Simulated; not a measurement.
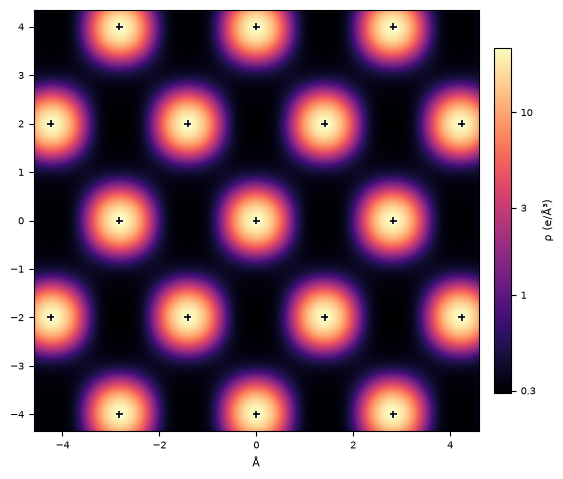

The valence electron density on a plane through atoms (crosses mark nuclei in the plane).

Level of theory: DFT r2SCAN, scalar-relativistic, plane waves, PAW.

Candidates:
A. Si, a = 3.83 Å, b = 3.83 Å, c = 6.34 Å, α = 90.00°, β = 90.00°, γ = 120.00°. Space group P6₃/mmc; a cell that goes back to a database of computed crystals (as listed there, or changed since), not necessarily the ambient phase.
B. CaF₂, a = 5.44 Å, b = 5.44 Å, c = 5.44 Å, α = 90.00°, β = 90.00°, γ = 90.00°. Space group Fm-3m; a cell that goes back to a database of computed crystals (as listed there, or changed since), not necessarily the ambient phase.
C. Cr, a = 2.83 Å, b = 2.83 Å, c = 2.83 Å, α = 90.00°, β = 90.00°, γ = 90.00°. Space group Im-3m; computed without spin polarisation.

Which candidate gave the map?

Candidate C: Cr on the (11̄0) plane of the conventional cell, which holds Cr. Cr–Cr (2.45 Å): ρ at the midpoint is about 0.4 e/Å³.

Time and hardware: 3 timed runs behind this (r2SCAN cell relaxation) took 19 to 60 s of wall time each, on one thread of AMD EPYC (Zen 3) or Arm Neoverse V1. The hosts were shared with other jobs. The program was a development build.
